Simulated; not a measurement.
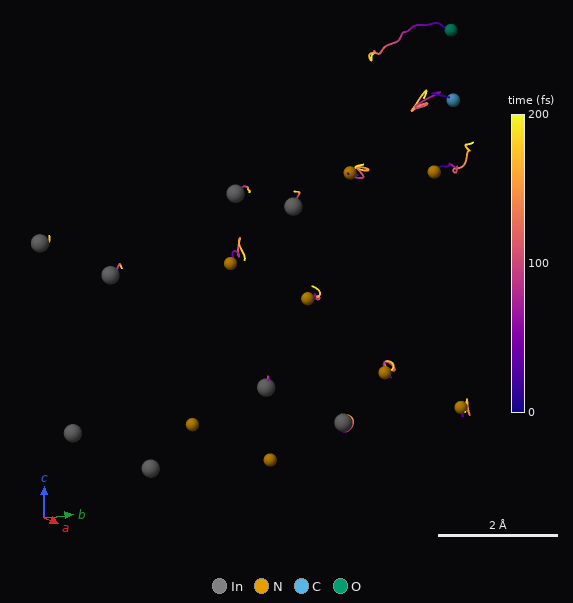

Molecular dynamics of CO on InN(100) (18 atoms in the cell), 200 fs long. It starts from the last geometry of an earlier run, with fresh velocities. Lines trace each atom's path, coloured by time; spheres stand at the starting positions. Fixed atoms have no trace. Seen slightly off an axis in the simulation cell, with the vacuum cut short.

These are results of an electronic-structure code, DFT PBE, scalar-relativistic, plane waves, PAW, not measurements. Run with plane-wave cutoff 420 eV; k-point mesh 1 × 2 × 1; Fermi-Dirac smearing 0.05 eV; 4 atoms held fixed; Nosé-Hoover thermostat (NVT); set temperature 600 K; time step 1 fs; thermostat time 50.0 fs.

> What do the traces tell about the motion?

In the second half of the run the atoms are, in the root-mean-square, this far from where they began (common drift taken out): O 1.69 Å, C 0.79 Å, N 0.35 Å, In 0.24 Å. Against the typical shortest distance between atoms in the first frame, about 2.1 Å, the C and O atoms make wide excursions, while the In and N atoms stay at their sites; the run is too short to say whether this is diffusion. 1 of the 14 free atoms end more than three quarters of that spacing from the start. The conserved quantity stays between −2 and 3.3 meV per atom of its start. A straight-line fit has a slope that amounts to −1.8 meV per atom over 200 fs (3.5 % of the mean kinetic energy), its mean offset in the second half is 2.1 %, and the ripple about the line is 11 % of the kinetic energy's fluctuation. That is tolerable for a short run, though not tight (an offset or drift over 2 % of the kinetic energy, or a ripple over 7 %). The self-consistency threshold is loose, so the forces are noisy.

Limits of the set-up: the k-point mesh is coarse for a cell with partly filled bands; the periodic images lie only 5.7 Å apart, so the values are limited by the cell's size.

PAW datasets: the set soft_1.

Time and hardware: the PBE dynamics run behind this (18 atoms in its input) took 15 min on one thread of Arm Neoverse V1, with a peak memory of 0.85 GiB. Command: `dft run input.yaml --threads 1 --pin off --max-ram 3072MiB --backend cpu --events-out ev --progress --plain --runs-dir out`. The host was shared, so the time is rough. The program was a development build.
